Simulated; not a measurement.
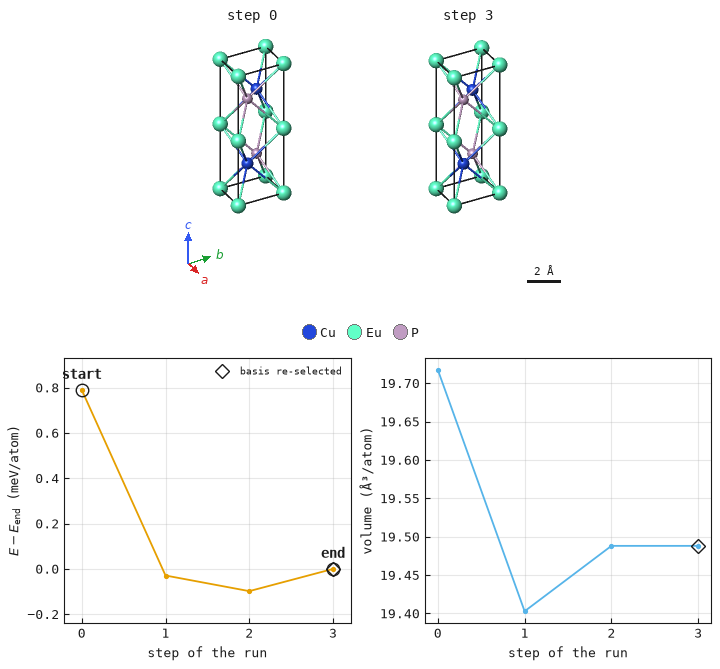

First and last geometry of a relaxation of crystalline EuCuP (set up in P6_3/mmc), with the history of the run. The picture is a ball-and-stick view of the cell of the calculation, seen slightly off an axis.

Theory: DFT PBE, scalar-relativistic, plane waves, PAW.

Input file:
```yaml
crystal:
  lattice:
    - [4.05279571, 0.0, 0.0]
    - [-2.02639785, 3.50982404, 0.0]
    - [0.0, 0.0, 8.31693253]
  atoms:
    - { symbol: Cu, position: [0.6666666667, 0.3333333333, 0.25] }
    - { symbol: Cu, position: [0.3333333333, 0.6666666667, 0.75] }
    - { symbol: Eu, position: [0.0, 0.0, 0.0], spin: 7.41 }
    - { symbol: Eu, position: [0.0, 0.0, 0.5], spin: 7.41 }
    - { symbol: P, position: [0.6666666667, 0.3333333333, 0.75] }
    - { symbol: P, position: [0.3333333333, 0.6666666667, 0.25] }
basis:
  ecutwfc: 420
kpoints:
  mp_grid: { grid: [9, 9, 4] }
hamiltonian:
  xc: pbe
scf:
  occupations: { method: gaussian, width: 0.05 }
  lower_state_search: "off"
output:
  forces: true
  stress: true
  eigenvalues: true
  populations: true
  hubbard: { sites: [{ species: Eu, l: f }] }
  write_density: true
  write_potential: true
  elf: true
  volumetric_format: npy
magnetization:
  spin_polarized: true
relax:
  adjacent_minimum: "off"
  f_tol: 0.005
  max_steps: 80
  cell: { stress_tol: 0.05 }
```

Run as
```bash
dft run input.yaml --threads 8 --pin off --max-ram 14336MiB --backend cpu --events-out ev --progress --plain --runs-dir out
```

Q: What do the curves and the structures tell?

A: It converged. The energy falls by 0.8 meV per atom in 2 accepted moves (3 points after the start). All forces vanish by symmetry, so only the cell relaxes. Pressure: −0.73 GPa at the start and −0.01 GPa at the end. At 1 point the geometry stayed and the basis and grid were re-selected for the new cell (energy shift of 0.1 meV per atom at most each time). No atom moves by more than 0.005 Å relative to the cell. The volume changes by −1.2 %, with a = b 4.053 → 4.051 Å (0.0 %), c 8.317 → 8.228 Å (−1.1 %). Near-neighbour distances that change, for instance: Cu1–Eu3 3.130 → 3.115 Å, Eu3–P5 3.130 → 3.115 Å. The space group stays P6_3/mmc (No. 194). The run took 14 s on 8 threads of AMD EPYC 9B14 (Zen 4), on a shared host, peak memory 0.95 GiB.

Limits of the set-up: 4f states are treated without a Hubbard U.
